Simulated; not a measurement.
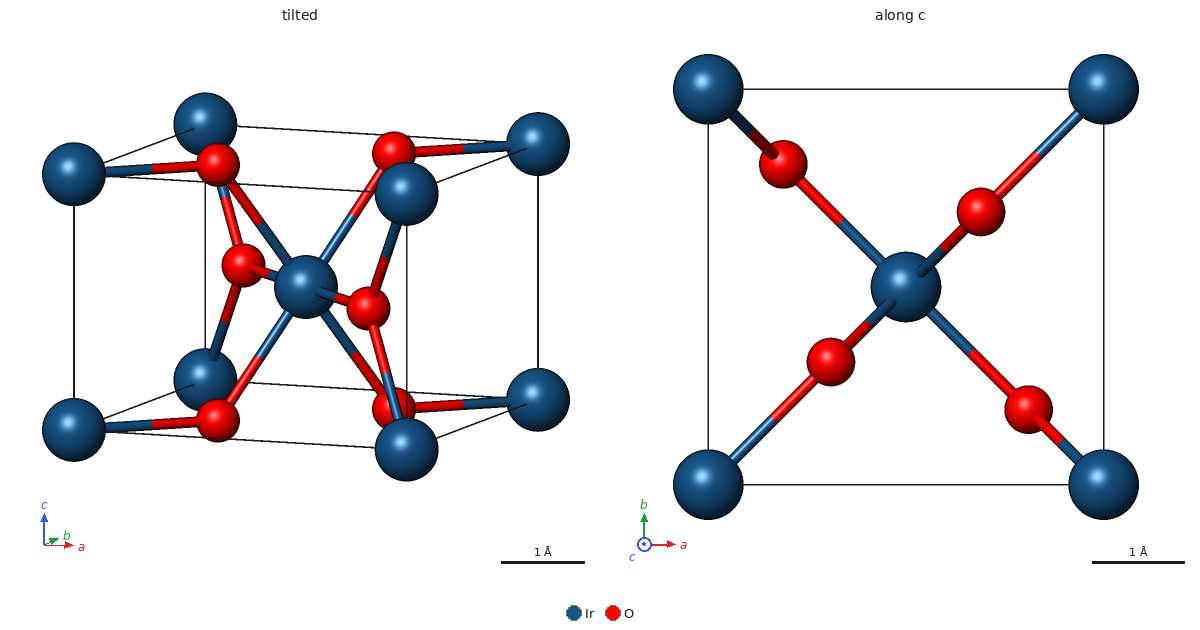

The figure gives a ball-and-stick picture of the atoms, viewed slightly off an axis and along the c axis. Lines trace the edges of the conventional unit cell.

Bond cut-offs: Ir–O up to 2.38 Å (cut-off distances).

What composition does the cell have?

Answer. IrO$_{2}$. The cell holds 2 Ir, 4 O, counting shared atoms by their share.

Give the space group.

Answer. P4_2/mnm (No. 136), with Ir on 2a and O on 4f.

Give the prototype.

Answer. Rutile.

What are the neighbours of Ir?

Answer. Six O in a distorted octahedral arrangement at about 1.9 Å.

In how many dimensions do the bonds extend?

Answer. The bonds build a three-dimensional framework.

The cell started as a structure listed in the Materials Project. It was relaxed with DFT PBE, scalar-relativistic, plane waves, PAW under a constraint or pressure on the cell, so some stress remains.

At this level of theory the cell isn't at rest (compressed, at 40 GPa), so its distances can differ from those at equilibrium, the more so the softer the solid.

Run time: the run behind this (6 atoms in its input) took 88 s (wall time) on one thread of Arm Neoverse V1, with a peak memory of 0.44 GiB. The command was `dft run input.yaml --threads 1 --pin off --max-ram 2560MiB --backend cpu --events-out ev --progress --plain --runs-dir out`. The host was shared, and the program was a development build.
